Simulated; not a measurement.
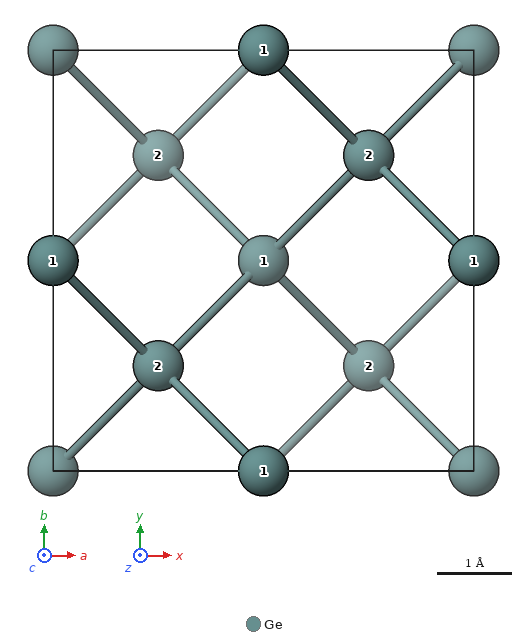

A scan of solid Ge (Fd-3m): the cell is strained along y alone, with the atoms kept at their fractional coordinates. x, y and z are the Cartesian axes of the input. The picture shows the reference cell. Style: ball-and-stick. Shown: the conventional cell (4 times the calculation's cell), along the c axis. Lengths and directions refer to the drawn axes.

Computed with DFT PBE, scalar-relativistic, plane waves, PAW. (plane-wave cutoff 420 eV; k-point mesh 18 × 18 × 18; occupations gaussian; smearing width 0.15 eV; no spin polarisation). Energies (free energies at the smearing named) are counted from the relaxed crystal.

The input:
```yaml
crystal:
  lattice:
    - [0.0, 2.8805347719, 2.8805347719]
    - [2.8805347719, 0.0, 2.8805347719]
    - [2.8805347719, 2.8805347719, 0.0]
  atoms:
    - { symbol: Ge, position: [0.5, 0.5, 0.5] }
    - { symbol: Ge, position: [0.75, 0.75, 0.75] }
basis:
  ecutwfc: 420
kpoints:
  mp_grid: { grid: [18, 18, 18] }
hamiltonian:
  xc: pbe
scf:
  occupations: { method: gaussian, width: 0.15 }
output:
  forces: true
  stress: true
  eigenvalues: true
```

Command:
```bash
dft run input.yaml --threads 1 --pin off --max-ram 2560MiB --backend cpu --events-out ev --progress --plain --runs-dir out
```

What energies does the calculation give (the strain: −0.0200, −0.0150, −0.0100, −0.0050, 0.0000, 0.0050, 0.0100, 0.0150, 0.0175, 0.0200)?

Answer.
| strain | energy change (meV/atom) |
| --- | --- |
| −0.0200 | 3.20 |
| −0.0150 | 1.80 |
| −0.0100 | 0.80 |
| −0.0050 | 0.21 |
| 0.0000 | 0.00 |
| 0.0050 | 0.18 |
| 0.0100 | 0.75 |
| 0.0150 | 1.68 |
| 0.0175 | 2.29 |
| 0.0200 | 2.98 |

Of the computed points the lowest is at the strain 0.00, 0.00 meV/atom. At the ends of the scan the energy is 3.20 meV/atom (−0.02) and 2.98 meV/atom (0.02). The curvature at zero strain, (1/V) d²E/dε², is about 100 GPa; it is C₂₂ with clamped ions. The distortion takes the space group from Fd-3m to I4_1/amd. At the strain −0.02 the cell of the drawing goes b 5.761 → 5.646 Å.

The computed profile:

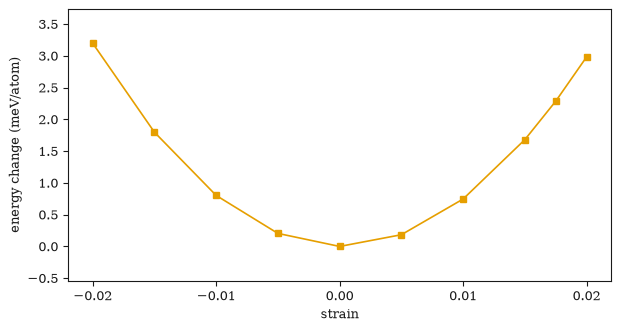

Cost: 9 of the runs behind this (PBE single point; inputs of 2 atoms) took 23 to 32 s of wall time each (median 24 s), on one thread of Arm Neoverse V1. The hosts were shared, and the program was a development build.
